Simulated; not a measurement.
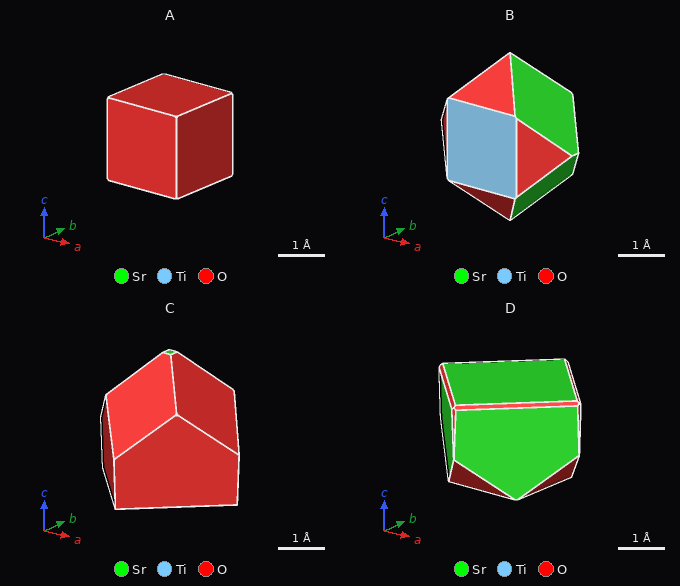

Computed Voronoi cells of the 4 sites of this structure, drawn to one scale and in one orientation; each face has the colour of the neighbour behind it.

Sr2TiO4, space group I4/mmm (No. 139), a = 3.884 Å, b = 3.884 Å, c = 12.600 Å, α = 90.00°, β = 90.00°, γ = 90.00°

```csv
site,Wyckoff,x,y,z
Sr,4e,0.0000,0.0000,0.3550
Ti,2a,0.0000,0.0000,0.0000
O1,4c,0.0000,0.5000,0.0000
O2,4e,0.0000,0.0000,0.1520
```

Geometry: the structure of a calculation's input, shown in its standard cell.

### Which cell belongs to which site?

A is Ti (6 faces above 1 % of the solid angle, 7.2 Å³, mostly facing O); B is O1 (14 faces above 1 % of the solid angle, 11.7 Å³, facing Sr 36 %, Ti 33 %, O 31 %); C is Sr (9 faces above 1 % of the solid angle, 16.3 Å³, mostly facing O); D is O2 (10 faces above 1 % of the solid angle, 15.9 Å³, mostly facing Sr).

The calculation behind this (7 atoms in its input) took 64 s of wall time on 2 threads (processor not recorded). The program was a development build.
